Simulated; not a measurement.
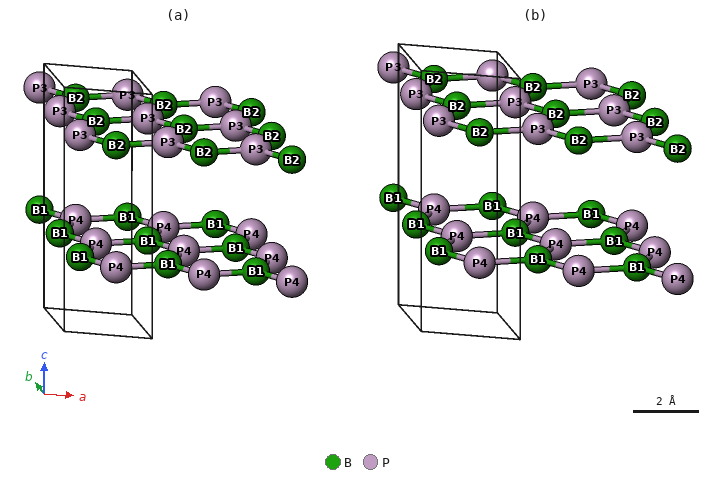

The structure of a crystal of BP (a generated structure, set up in P6_3/mmc) (coarse preliminary run) before (left) and after (right) a relaxation, at one scale.

A ball-and-stick model of the cell of the calculation, repeated 3 × 3 × 1 with one cell outlined, seen slightly off an axis.

Case: N → P on all its sites, cell and atoms relaxed.

Computed with DFT r2SCAN, scalar-relativistic, plane waves, PAW.

The input:
```yaml
crystal:
  lattice:
    - [2.8465018389, 0.0, 0.0]
    - [-1.4232509195, 2.4651429044, 0.0]
    - [0.0, 0.0, 7.8241410264]
  atoms:
    - { symbol: B, position: [0.3333333333, 0.6666666667, 0.25] }
    - { symbol: B, position: [0.6666666667, 0.3333333333, 0.75] }
    - { symbol: P, position: [0.3333333333, 0.6666666667, 0.75] }
    - { symbol: P, position: [0.6666666667, 0.3333333333, 0.25] }
basis:
  ecutwfc: 500
kpoints:
  mp_grid: { grid: [12, 12, 4] }
hamiltonian:
  xc: r2scan
scf:
  occupations: { method: gaussian, width: 0.1 }
output:
  forces: true
  stress: true
  eigenvalues: true
relax:
  adjacent_minimum: "off"
  f_tol: 0.05
  max_steps: 60
  cell: { stress_tol: 0.5 }
```

Run as
```bash
dft run input.yaml --threads 1 --pin off --max-ram 2560MiB --backend cpu --events-out ev --progress --plain --runs-dir out
```

Question: Summarise the run.

Answer: No atom moves by more than 0.005 Å relative to the cell. Cell: a = b 2.847 → 3.203 Å (+12.5 %), c 7.824 → 8.357 Å (+6.8 %). Volume +35.3 %. Near-neighbour distances that change, for instance: P3–P3 2.847 → 3.203 Å, B1–P4 1.643 → 1.849 Å. The space group stays P6_3/mmc (No. 194). Over 4 accepted moves (5 points after the start) the energy falls by 3.638 eV per cell of the calculation. All forces vanish by symmetry, so only the cell relaxes. The pressure goes from 65.40 to 0.10 GPa. At 1 point the geometry stayed and the basis and grid were re-selected for the new cell (energy shift of 5.6 meV per cell of the calculation at most each time).

Limits of the set-up: without a dispersion correction the spacing of layers or molecules that only dispersion holds together is unreliable.

The r2SCAN cell relaxation behind this (4 atoms in its input) took 45 s on one thread of Arm Neoverse V1, with a peak memory of 0.5 GiB. The host was shared with other jobs. The program was a development build.
